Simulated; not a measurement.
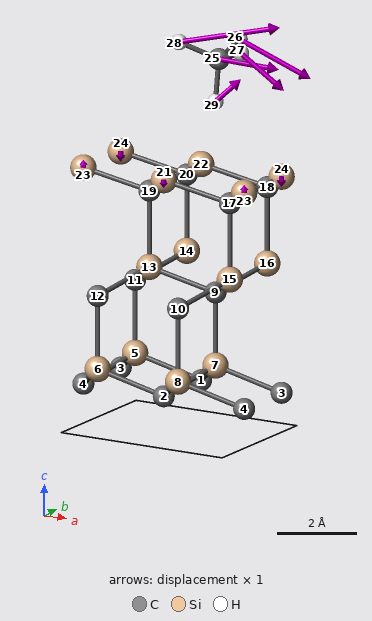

A constrained relaxation of a slab of composition Si₁₂H₄C₁₃ (cut from the F-43m phase). The starting structure is drawn; purple arrows show the displacements, at their true length.

Style: ball-and-stick. Shown: the cell of the calculation, outlined in the plane, without the vacuum (origin shifted), slightly off an axis.

Case: 1 CH4 a cell, tilted, over a hollow Si-C site. The slab is the (1 1 1) face of SiC with CH4 on it. 12 atoms are held fixed.

The calculation used an electronic-structure code, DFT PBE+D3(BJ), scalar-relativistic, plane waves, PAW.

The input:
```yaml
crystal:
  lattice:
    - [6.1499993378, 0.0, 0.0]
    - [-3.0749996689, 5.3260556598, 0.0]
    - [0.0, 0.0, 25.199535111]
  atoms:
    - { symbol: C, position: [0.5, 0.0, 0.3174661741] }
    - { symbol: C, position: [0.5, 0.5, 0.3174661741] }
    - { symbol: C, position: [0.0, 0.0, 0.3174661741] }
    - { symbol: C, position: [0.0, 0.5, 0.3174661741] }
    - { symbol: Si, position: [0.1666666667, 0.8333333333, 0.3423746367] }
    - { symbol: Si, position: [0.1666666667, 0.3333333333, 0.3423746367] }
    - { symbol: Si, position: [0.6666666667, 0.8333333333, 0.3423746367] }
    - { symbol: Si, position: [0.6666666667, 0.3333333333, 0.3423746367] }
    - { symbol: C, position: [0.6666666667, 0.8333333333, 0.4171000247] }
    - { symbol: C, position: [0.6666666667, 0.3333333333, 0.4171000247] }
    - { symbol: C, position: [0.1666666667, 0.8333333333, 0.4171000247] }
    - { symbol: C, position: [0.1666666667, 0.3333333333, 0.4171000247] }
    - { symbol: Si, position: [0.3333333333, 0.6666666667, 0.4401994713] }
    - { symbol: Si, position: [0.3333333333, 0.1666666667, 0.4401994713] }
    - { symbol: Si, position: [0.8333333333, 0.6666666667, 0.4401994713] }
    - { symbol: Si, position: [0.8333333333, 0.1666666667, 0.4401994713] }
    - { symbol: C, position: [0.8333333333, 0.6666666667, 0.5182715512] }
    - { symbol: C, position: [0.8333333333, 0.1666666667, 0.5182715512] }
    - { symbol: C, position: [0.3333333333, 0.6666666667, 0.5182715512] }
    - { symbol: C, position: [0.3333333333, 0.1666666667, 0.5182715512] }
    - { symbol: Si, position: [0.5, 0.5, 0.5388224106] }
    - { symbol: Si, position: [0.5, 0.0, 0.5388224106] }
    - { symbol: Si, position: [0.0, 0.5, 0.5388224106] }
    - { symbol: Si, position: [0.0, 0.0, 0.5388224106] }
    - { symbol: C, position: [0.6853887592, 0.8370962828, 0.6564595014] }
    - { symbol: H, position: [0.7280409918, 1.0236498393, 0.6716423212] }
    - { symbol: H, position: [0.8398505208, 0.8019027679, 0.6673962111] }
    - { symbol: H, position: [0.5069943677, 0.6894818289, 0.6741582406] }
    - { symbol: H, position: [0.6666666667, 0.8333333333, 0.6126332961] }
basis:
  ecutwfc: 420
kpoints:
  mp_grid: { grid: [3, 3, 1] }
hamiltonian:
  xc: pbe
  dispersion: d3bj
scf:
  occupations: { method: gaussian, width: 0.05 }
output:
  forces: true
  eigenvalues: true
  write_density: true
  write_potential: true
  elf: true
  volumetric_format: npy
relax:
  adjacent_minimum: "off"
  f_tol: 0.04
  max_steps: 100
  constraints: [{ sites: [0, 1, 2, 3, 4, 5, 6, 7, 8, 9, 10, 11] }]
efield:
  axis: 3
  dipole_correction: true
  ramp_width: 0.04
```

Launched with:
```bash
dft run input.yaml --threads 2 --pin off --max-ram 5120MiB --backend cpu --events-out ev --progress --plain --runs-dir out
```

Which element moves most?

Hydrogen: up to 2.64 Å, against 1.60 Å for carbon.

What happened in the run?

The largest move is that of H28, 2.64 Å at 81° to the normal (+c side). Largest moves by element: H 2.64 Å, C 1.60 Å, Si 0.27 Å. The cell stays as it was. Some distances before and after: C18–Si24 1.849 → 1.799 Å, C17–Si23 1.849 → 1.895 Å, C17–Si24 1.849 → 1.809 Å, C18–Si22 1.849 → 1.889 Å. Bond angles that change, for instance: Si15–C17–Si24 106.3° → 97.0°, Si15–C17–Si21 106.3° → 99.1°, C17–Si24–C18 112.5° → 119.6°. The energy falls by 0.243 eV per cell of the calculation in 27 accepted moves (29 points after the start). The largest force component left free by the constraints goes from 0.64 to 0.022 eV/Å. The line search rejected the trial step at point 4 of the run, counted from 0. 1 step only repeated the SCF at the same geometry. The forces were under the threshold at step 11 (counted from 0), but the run went on from there. The run took 16 min on 2 threads of Arm Neoverse V1, on a shared host, peak memory 1.2 GiB.

Limits of the set-up: the periodic images lie only 6.1 Å apart, so the values are limited by the cell's size.
